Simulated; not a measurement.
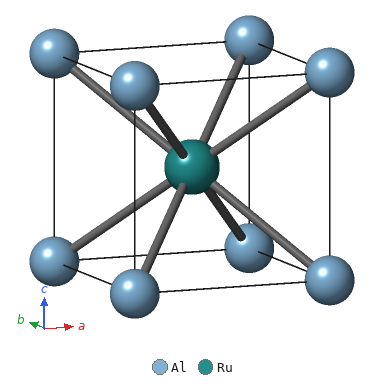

System: AlRu, space group Pm-3m (No. 221). The picture shows the cell.

The given structure:
```
CELL_PARAMETERS angstrom
2.99160 0.00000 0.00000
0.00000 2.99160 0.00000
0.00000 0.00000 2.99160
ATOMIC_POSITIONS crystal
Al 0.00000 0.00000 0.00000
Ru 0.50000 0.50000 0.50000
```

How it was computed, with an electronic-structure code: homogeneous strain of a crystal along one Voigt pattern with engineering shear, fractional coordinates fixed, by plane-wave density functional theory with PAW datasets, free energies less that of the undisturbed cell; scalar-relativistic. Level: PBEsol, no spin polarisation.

```
       setting                                                          value
   wave cutoff                                                         420 eV
        k mesh                                                       16×16×16
   occupations                                                       Gaussian
smearing width                                                        0.15 eV
       k shift                                         (0, 0, 0) (mesh steps)
         start                                                       as given
strain pattern  (0, 0, 1, 0, 0, 0) (xx yy zz yz xz xy with engineering shear)
```

What does the calculation give for the energy change against strain? The strain takes the values −0.040, −0.030, −0.020, −0.010, 0.000, 0.010, 0.020, 0.030, 0.035, 0.040.

The energy falls towards negative values, so the start isn't a stationary minimum along this path. The energy change is 12.66 meV/atom at strain −0.040 and 30.12 meV/atom at 0.040; the lowest computed point is at strain −0.010 (−1.34 meV/atom), and no other minimum shows. The slope of stress against strain at the start, which at zero pressure is the clamped-ion constant C33, is 318 GPa.

```csv
strain,energy change (meV/atom)
-0.040,12.66
-0.030,4.76
-0.020,0.17
-0.010,-1.34
0.000,0.00
0.010,4.00
0.020,10.46
0.030,19.22
0.035,24.42
0.040,30.12
```

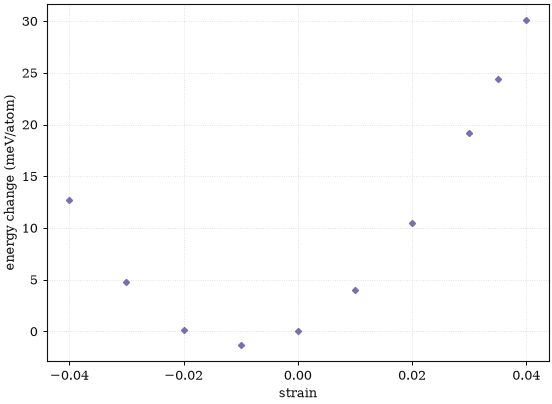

Caveats: reference crystal is not relaxed.

Timing: 10 of the runs behind this (PBEsol single point; inputs of 2 atoms) needed 3.1 to 8.4 s of wall time each (median 6.6 s), on one thread of Intel Xeon at 2.7 GHz. Launch command: `dft run input.yaml --threads 1 --pin off --max-ram 2560MiB --backend cpu --events-out ev --progress --plain --runs-dir out`. The hosts were shared, and the program was a development build.
